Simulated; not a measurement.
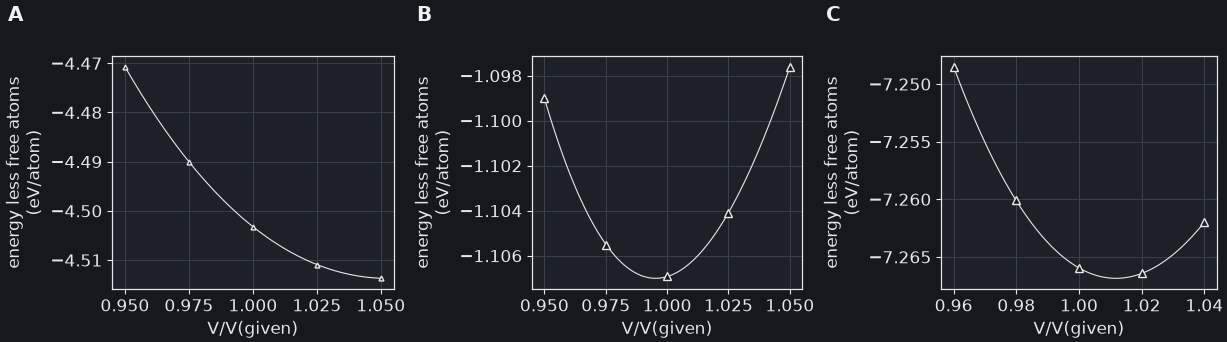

Each panel shows the energy less free atoms against V/V(given) for one of these solids: Sc, Fm-3m (No. 225), 23.4 Å³/atom; Zn, P6_3/mmc (No. 194), 15.2 Å³/atom; Zr, Fm-3m (No. 225), 22.9 Å³/atom.

Calculation: periodic Kohn-Sham DFT of a crystal at fixed atoms, scaled to the stated factor times the given cell; pressure positive in compression, energy less spherical unpolarised free atoms. Level: PBE.

Q: Match the panels to the solids.

A: A is Sc (energy less free atoms from −4.5137 eV/atom to −4.4707 eV/atom); B is Zn (energy less free atoms from −1.1069 eV/atom to −1.0976 eV/atom, V0 15.14 Å³/atom, B0 73.9 GPa); C is Zr (energy less free atoms from −7.2664 eV/atom to −7.2485 eV/atom, V0 23.2 Å³/atom, B0 89.9 GPa).

For Sc, limits of the calculation: the volumes run don't bracket the minimum of the energy, so any equilibrium value is extrapolated.

For Zn, limits of the calculation: shape and atomic fractions are frozen while scaling, which makes layered, chain and framework solids too stiff.

Run times: 15 timed runs behind this needed 5.7 to 20 s of wall time each (median 7.6 s), on one thread (processor not recorded). The program was a development build.
